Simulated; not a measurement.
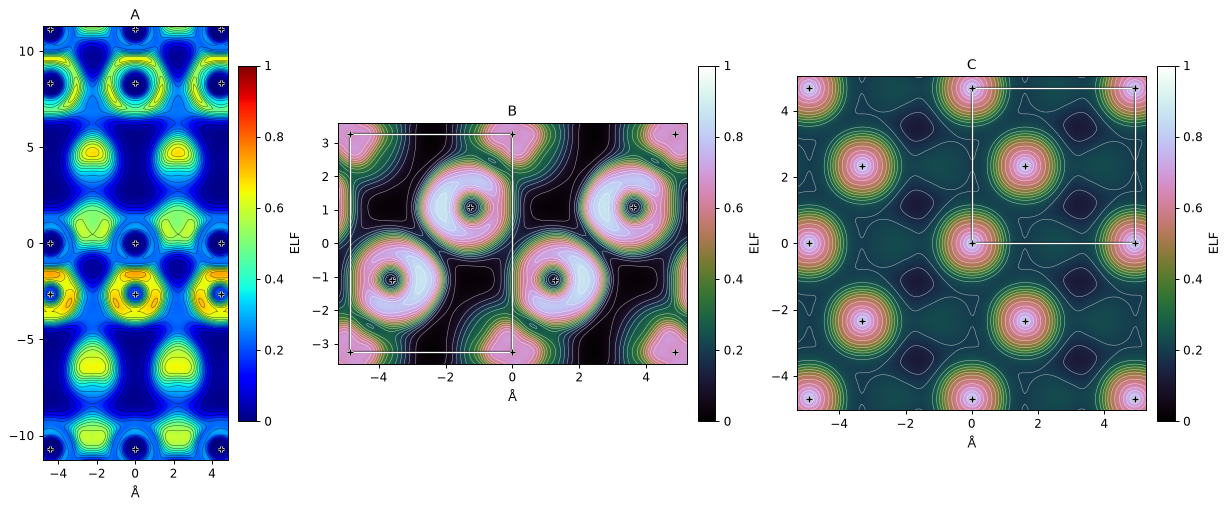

The electron localisation function of 3 systems, each on a plane through atoms (crosses mark nuclei in the plane).

Level of theory: DFT PBEsol, scalar-relativistic, plane waves, PAW.

System 1: Au, the (100) plane of the conventional cell. Space group Cmcm; a structure from a database of computed crystals, not necessarily the ambient phase; changed on purpose from its base cell (volume × 0.94, shape and atoms relaxed); computed pressure about 13 GPa in this cell.

```
CELL_PARAMETERS angstrom
2.77626 0.00000 0.00000
0.00000 4.91888 0.00000
0.00000 0.00000 4.69107
ATOMIC_POSITIONS crystal
Au 0.00000 0.33619 0.75000
Au 0.50000 0.83619 0.75000
Au 0.00000 0.66381 0.25000
Au 0.50000 0.16381 0.25000
```

System 2: PtSe₂, the (110) plane of the conventional cell. Space group P-3m1; a cell that goes back to a database of computed crystals (as listed there, or changed since), not necessarily the ambient phase.

```xyz
3
Lattice="3.7594 0.0000 0.0000 -1.8797 3.2557 0.0000 0.0000 0.0000 4.8686" Properties=species:S:1:pos:R:3 pbc="T T T"
Pt    0.0000    0.0000    0.0000
Se    1.8797    1.0852    3.5997
Se    0.0000    2.1705    1.2689
```

System 3: In₂SbAs, the (010) plane of the conventional cell. Space group R3m; a cell that goes back to a database of computed crystals (as listed there, or changed since), not necessarily the ambient phase.

```
CELL_PARAMETERS angstrom
4.45774 0.00000 0.00000
-2.22887 3.86051 0.00000
0.00000 0.00000 21.87212
ATOMIC_POSITIONS crystal
In 0.66667 0.33333 0.32838
In 0.33333 0.66667 0.66172
In 0.00000 0.00000 0.99505
In 0.33333 0.66667 0.17135
In 0.00000 0.00000 0.50469
In 0.66667 0.33333 0.83802
Sb 0.33333 0.66667 0.04236
Sb 0.00000 0.00000 0.37569
Sb 0.66667 0.33333 0.70903
As 0.66667 0.33333 0.20790
As 0.33333 0.66667 0.54123
As 0.00000 0.00000 0.87457
```

Question: Which map belongs to which system?

Answer: Panel A is system 3, In₂SbAs: the plane holds In, Sb and As. In–As (2.64 Å): the ELF peaks at about 0.75 between the atoms. Panel B is system 2, PtSe₂: the plane holds Pt and Se. Pt–Se (2.51 Å): the ELF is about 0.50 at the midpoint. Panel C is system 1, Au: the plane holds Au. Au–Au (2.85 Å): the ELF is about 0.20 at the midpoint: no shared electron pair shows on this line.

Wall times: PBEsol cell relaxation (3 atoms), 32 s on one thread of Arm Neoverse V1; PBEsol fixed-volume relaxation (2 atoms), 1.8 min on one thread of Intel Xeon at 2.5 GHz (Skylake/Cascade Lake); PBEsol single point (4 atoms), 6.2 min on one thread of Arm Neoverse V2. Launch command: `dft run input.yaml --threads 1 --pin off --max-ram 2560MiB --backend cpu --events-out ev --progress --plain --runs-dir out`. Each time covers all that its run computed. The hosts were shared with other jobs. The program was a development build.
